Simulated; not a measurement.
System: interstitial (added Al) in AlGa₃N₄.

Starting cell:
```
CELL_PARAMETERS angstrom
4.46760 0.00000 0.00000
0.00000 4.46760 0.00000
0.00000 0.00000 4.46760
ATOMIC_POSITIONS crystal
Al 0.00000 0.00000 0.00000
Ga 0.50000 0.50000 0.00000
Ga 0.50000 0.00000 0.50000
Ga 0.00000 0.50000 0.50000
N 0.75500 0.75500 0.24500
N 0.75500 0.24500 0.75500
N 0.24500 0.75500 0.75500
N 0.24500 0.24500 0.24500
```

Method: charge states of a point defect in a periodic supercell, each relaxed, energies over the elements' standard states with the Fermi level at the host's valence band top, point-charge and potential alignment terms added, no band filling term, levels over that top; plane waves with PAW datasets; energies extrapolated to zero smearing. Level: PBEsol, allowed.

- host atoms in supercell: 32
- wave cutoff: 420 eV
- k mesh: 2×2×2
- occupations: Gaussian
- smearing width: 0.01 eV
- k shift: (0.5, 0.5, 0.5) (mesh steps)
- start displacement: 0.06 Å
- defect kind: interstitial
- added element: Al
- defect place: (0.25, 0.25, 0.75) (fraction of the host cell vector)
- host gap: 2.29 eV
- static dielectric xx yy zz: (9.92, 9.92, 9.92)

Describe the result: the formation energy of each charge state against the Fermi level.

Of the charges run, +3 is the lowest at every Fermi level in the gap, so no transition level between them lies inside it. Of the charges run, the lowest is +3 at the valence band top, +3 at mid-gap and +3 at the conduction band bottom, 2.29 eV higher. With the Fermi level at mid-gap the formation energy is 4.6 eV against the elements' standard states.

| charge | formation energy with the Fermi level at the valence band top (eV) |
| --- | --- |
| +3 | 1.13 |
| +2 | 3.55 |
| +1 | 6.36 |
| 0 | 9.55 |

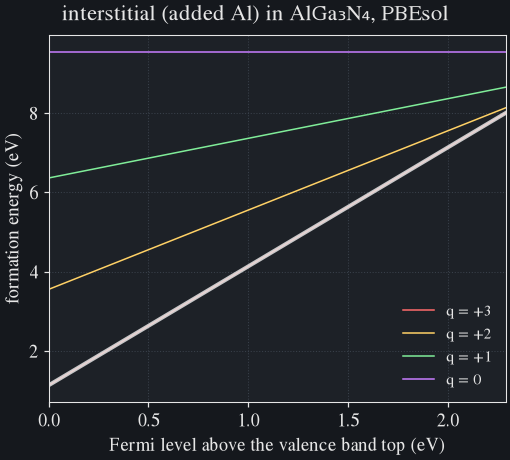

The thick line follows the lowest charge state; the axis spans the host's computed gap.

Limits of the calculation: a crossing between the sampled k points may be missed; bands overlap; charged cell in a neutralising background; coarse k mesh; fractional moment from partly filled bands; narrow smearing for a metal; potential alignment in doubt; random start near the defect, other minima possible; small supercell; starting moments lost.

Wall times: PBEsol single point (32 atoms), 6.8 s on 4 threads of Arm Neoverse V1; PBEsol relaxation (4 runs, 33 atoms), 40 s to 3.5 min each on 4 threads of Arm Neoverse V2. Launch command: `dft run input.yaml --threads 4 --pin off --max-ram 10240MiB --backend cpu --events-out ev --progress --plain --runs-dir out`. The times give a sense of scale, and aren't a controlled comparison. The machines were shared, and the program was a development build.
